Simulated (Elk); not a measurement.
Single-point calculation of Li2O

The run: single-point calculation of Li2O (Fm-3m, 3 atoms in the cell). Method and program: DFT, PBE, all-electron APW+lo, core hole, Dirac cores, scalar-relativistic bands, no spin polarisation (Elk 11.2.3 (patched build)).

The structure derives from an entry of the Crystallography Open Database. It belongs to a series of runs on one base structure; here: hole of 1 electron in 1s of atom 3 (O).

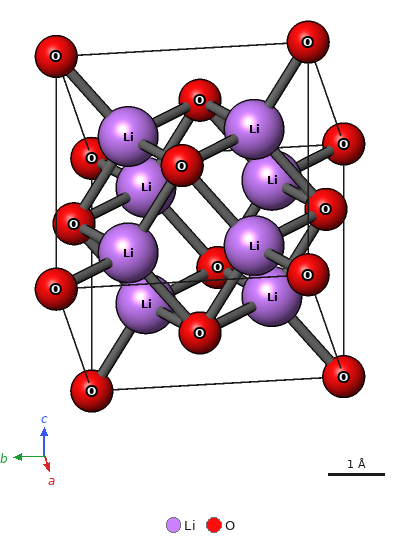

*The structure (ball-and-stick view of the cell 4 times as large as that of the calculation, set on its symmetry axes, seen at an oblique angle). An atom can appear more than once, as a periodic image.*

## The input (elk.in)
```
tasks
  0

xctype
  20

rgkmax
  7.0

gmaxvr
  12.0

lmaxapw
  8

lmaxo
  6

lmaxi
  3

nrmtscf
  1.5

nempty
  5

epspot
  1e-06

epsengy
  1e-05

maxscl
  120

lradstp
  4

swidth
  0.001

sppath
  './'

avec
  0.00000000000 4.35581871726 4.35581871726
  4.35581871726 0.00000000000 4.35581871726
  4.35581871726 4.35581871726 0.00000000000

atoms
  2
  'Li.in'
  2
  0.250000000000 0.250000000000 0.250000000000   0.000 0.000 0.000
  0.750000000000 0.750000000000 0.750000000000   0.000 0.000 0.000
  'O_h1.in'
  1
  0.000000000000 0.000000000000 0.000000000000   0.000 0.000 0.000

ngridk
  8 8 8
```

Run on 1 thread of Arm Neoverse V1, 24 GiB of memory available, shared host.

Run as:
```bash
OMP_NUM_THREADS=1 elk
```

## Standard output
```
┌─────────────────────────────────┐
│ Elk code version 11.2.3 started │
└─────────────────────────────────┘

Info(readinput): the functional depends on the density's gradient
 twice the muffin-tin radial points are taken where nrmtscf is not given

┌──────────────────┐
│ Current task : 0 │
└──────────────────┘

┌──────────────────┐
│ Elk code stopped │
└──────────────────┘
```

## INFO.OUT (set-up, first and last loops)
```
┌─────────────────────────┐
│ Elk code version 11.2.3 │
└─────────────────────────┘

All units are atomic (Hartree, Bohr, etc.)

┌─────────────────────────────────────────────────┐
│ Ground-state run starting from atomic densities │
└─────────────────────────────────────────────────┘

Lattice vectors :
   0.000000000       4.355818717       4.355818717
   4.355818717       0.000000000       4.355818717
   4.355818717       4.355818717       0.000000000

Reciprocal lattice vectors :
 -0.7212404504      0.7212404504      0.7212404504
  0.7212404504     -0.7212404504      0.7212404504
  0.7212404504      0.7212404504     -0.7212404504

Unit cell volume      :    165.2872621
Brillouin zone volume :    1.500721896

Muffin-tin inner radius fraction :   0.1000000000E-01

Nuclei treated as point charges

Species : 1 (Li)
 parameters loaded from : Li.in
 name : lithium
 nuclear charge    :   -3.000000000
 electronic charge :    3.000000000
 atomic mass :    12652.66898
 muffin-tin radius :    1.790000000
 number of radial points in muffin-tin :    449
 inner part over the whole radius :   0.8987377746E-02
 number on inner part of muffin-tin    :    305
 approximate nuclear radius :   0.4000070961E-04
 number of mesh points to nuclear radius :    122
 atomic positions (lattice), magnetic fields (Cartesian) :
  1 :   0.25000000  0.25000000  0.25000000    0.00000000  0.00000000  0.00000000
  2 :  -0.25000000 -0.25000000 -0.25000000    0.00000000  0.00000000  0.00000000

Species : 2 (O_h1)
 parameters loaded from : O_h1.in
 name : oxygen
 nuclear charge    :   -8.000000000
 electronic charge :    8.000000000
 atomic mass :    29165.12205
 muffin-tin radius :    1.790000000
 number of radial points in muffin-tin :    449
 inner part over the whole radius :   0.8788586156E-02
 number on inner part of muffin-tin    :    309
 approximate nuclear radius :   0.5115538663E-04
 number of mesh points to nuclear radius :    140
 atomic positions (lattice), magnetic fields (Cartesian) :
  1 :   0.00000000  0.00000000  0.00000000    0.00000000  0.00000000  0.00000000

Total number of atoms per unit cell :    3
Total muffin-tin volume :    72.07239547
 ratio of muffin-tin to unit cell volume :   0.4360432531

Spin treatment :
 spin-unpolarised

Number of Bravais lattice symmetries :   48
Number of crystal symmetries         :   48
Crystal has inversion symmetry
Real symmetric eigensolver will be used

k-point grid :      8     8     8
k-point offset :    0.000000000       0.000000000       0.000000000
k-point set is reduced with full crystal symmetry group
Total number of k-points :       29

Muffin-tin radius times maximum |G+k| :    7.000000000
 using average radius
Maximum |G+k| for APW functions       :    3.910614525
Maximum (1/2)|G+k|²                   :    7.646452982
Maximum |G| for potential and density :    12.00000000
Constant for pseudocharge density :    5
 order of it for each species :   12  12
 order of it for pair densities of each species (exact exchange by exxq0 0: 12) :   10  10
Radial integration step length :    4

G-vector grid sizes :     24    24    24
Number of G-vectors :     4909

Maximum angular momentum used for
 APW functions            :    8
 outer part of muffin-tin :    6
 inner part of muffin-tin :    3

Total nuclear charge    :   -14.00000000
Total core charge       :    1.000000000
Total valence charge    :    13.00000000
Total excess charge     :    0.000000000
Total electronic charge :    14.00000000

Effective Wigner radius, rₛ :    1.412562200

Number of empty states         :     15
Total number of valence states :     22
Total number of core states    :      2

Third-order local-orbitals added for an l without core states : T
Total number of local-orbitals :     26

Exchange-correlation functional :     20     0     0
 Perdew-Burke-Ernzerhof, Phys. Rev. Lett. 77, 3865 (1996)
 gradient requirement :    1
 generalised gradient approximation (GGA)

Smearing type :    3
 Fermi-Dirac
Smearing width :   0.1000000000E-02
Effective electronic temperature (K) :    315.7750248

Mixing type :    3
 Broyden mixing, J. Phys. A: Math. Gen. 17, L317 (1984)

Kohn-Sham potential initialised from atomic data

┌──────────────────────────────┐
│ Self-consistent loop started │
└──────────────────────────────┘

┌─────────────────┐
│ Loop number : 1 │
└─────────────────┘

Energies :
 Fermi                       :     0.17584056964129
 sum of occupied eigenvalues :     -30.196408817961
 electron kinetic            :      71.970993287099
 core electron kinetic       :      30.989597619776
 Coulomb                     :     -131.68000923088
 Coulomb potential           :     -85.909188450720
 nuclear-nuclear             :     -27.122326344587
 electron-nuclear            :     -124.22550033260
 Hartree                     :      19.667817446307
 Madelung                    :     -88.725415005523
 xc potential                :     -16.258213654339
 exchange                    :     -10.526891048004
 correlation                 :    -0.45588125442625
 electron entropic           :    -0.16963236670681E-03
 total energy                :     -70.691957878581

Charges :
 core                        :    1.000000000
 valence                     :    13.00000000
 interstitial                :    1.696669967
 muffin-tins (core leakage)
  species : 1 (Li)
   atom 1                    :    2.213983531     (   0.000000000    )
   atom 2                    :    2.213983531     (   0.000000000    )
  species : 2 (O_h1)
   atom 1                    :    7.875362971     ( -0.4779841991E-06)
 total in muffin-tins        :    12.30333003
 total calculated charge     :    14.00033605
 total charge                :    14.00000000
 error                       :   0.3360471695E-03

┌─────────────────┐
│ Loop number : 2 │
└─────────────────┘

Energies :
 Fermi                       :     0.17645110551813
 sum of occupied eigenvalues :     -30.176585359251
 electron kinetic            :      71.531840392474
 core electron kinetic       :      30.932876479598
 Coulomb                     :     -131.65146556610
 Coulomb potential           :     -85.906140541511
 nuclear-nuclear             :     -27.122326344587
 electron-nuclear            :     -124.17123765404
 Hartree                     :      19.642098432529
 Madelung                    :     -88.698395295346
 xc potential                :     -15.802285210214
 exchange                    :     -10.522706693583
 correlation                 :    -0.45587510576572
 electron entropic           :    -0.17074624317514E-03
 total energy                :     -71.098377719219

Charges :
 core                        :    1.000000000
 valence                     :    13.00000000
 interstitial                :    1.699667647
 muffin-tins (core leakage)
  species : 1 (Li)
   atom 1                    :    2.214515296     (   0.000000000    )
   atom 2                    :    2.214515296     (   0.000000000    )
  species : 2 (O_h1)
   atom 1                    :    7.871301762     ( -0.4779825027E-06)
 total in muffin-tins        :    12.30033235
 total calculated charge     :    14.00033553
 total charge                :    14.00000000
 error                       :   0.3355327419E-03

RMS change in Kohn-Sham potential (target) :    13.62631512     (  0.1000000000E-05)
Absolute change in total energy (target)   :   0.4064198406     (  0.1000000000E-04)

[... loops left out ...]

┌──────────────────┐
│ Loop number : 15 │
└──────────────────┘

Energies :
 Fermi                       :     0.23598287755562
 sum of occupied eigenvalues :     -28.946694327105
 electron kinetic            :      70.758105568554
 core electron kinetic       :      30.984398269178
 Coulomb                     :     -130.53017983584
 Coulomb potential           :     -85.788894235245
 nuclear-nuclear             :     -27.122326344587
 electron-nuclear            :     -122.03343253647
 Hartree                     :      18.625579045221
 Madelung                    :     -87.635732718217
 xc potential                :     -13.915905660415
 exchange                    :     -10.358212962435
 correlation                 :    -0.45568423919822
 electron entropic           :    -0.25611561900174E-03
 total energy                :     -70.586227584537

Charges :
 core                        :    1.000000000
 valence                     :    13.00000000
 interstitial                :    1.823451216
 muffin-tins (core leakage)
  species : 1 (Li)
   atom 1                    :    2.237065188     (   0.000000000    )
   atom 2                    :    2.237065188     (   0.000000000    )
  species : 2 (O_h1)
   atom 1                    :    7.702418408     ( -0.4779315876E-06)
 total in muffin-tins        :    12.17654878
 total calculated charge     :    14.00024467
 total charge                :    14.00000000
 error                       :   0.2446707676E-03

RMS change in Kohn-Sham potential (target) :   0.6098695126E-06 (  0.1000000000E-05)
Absolute change in total energy (target)   :   0.1403160894E-05 (  0.1000000000E-04)

Convergence targets achieved

┌──────────────────┐
│ Loop number : 16 │
└──────────────────┘

Energies :
 Fermi                       :     0.23598288518241
 sum of occupied eigenvalues :     -28.946694197584
 electron kinetic            :      70.758105459805
 core electron kinetic       :      30.984398302145
 Coulomb                     :     -130.53017961325
 Coulomb potential           :     -85.788894142656
 nuclear-nuclear             :     -27.122326344587
 electron-nuclear            :     -122.03343218064
 Hartree                     :      18.625578911978
 Madelung                    :     -87.635732541925
 xc potential                :     -13.915905514733
 exchange                    :     -10.358212940391
 correlation                 :    -0.45568423910473
 electron entropic           :    -0.25611562701996E-03
 total energy                :     -70.586227448571

Charges :
 core                        :    1.000000000
 valence                     :    13.00000000
 interstitial                :    1.823451224
 muffin-tins (core leakage)
  species : 1 (Li)
   atom 1                    :    2.237065189     (   0.000000000    )
   atom 2                    :    2.237065189     (   0.000000000    )
  species : 2 (O_h1)
   atom 1                    :    7.702418398     ( -0.4779317702E-06)
 total in muffin-tins        :    12.17654878
 total calculated charge     :    14.00024467
 total charge                :    14.00000000
 error                       :   0.2446706396E-03

┌──────────────────────────────┐
│ Self-consistent loop stopped │
└──────────────────────────────┘

Wrote STATE.OUT
```

## File EVALCORE.OUT
```
Species :    1 (Li), atom :    1

Species :    1 (Li), atom :    2

Species :    2 (O_h1), atom :    1
 n =  1, l =  0, k =  1 :   -20.74464636
```

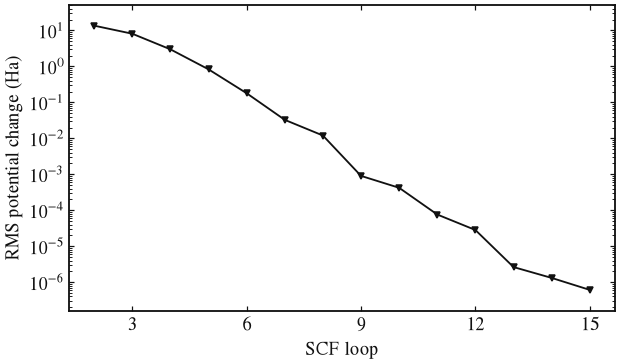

*Convergence of the self-consistent field: RMS potential change against the SCF loop.*

The residual falls at every step.

## Results in brief

| quantity | value |
| --- | --- |
| outcome | converged |
| space group (tolerance 0.01 Å) | Fm-3m (225) |
| total energy | −70.586227 hartree |
| Fermi energy | 0.235983 hartree |
| wall time | 7.6 s |
| peak memory | 0.04 GiB |
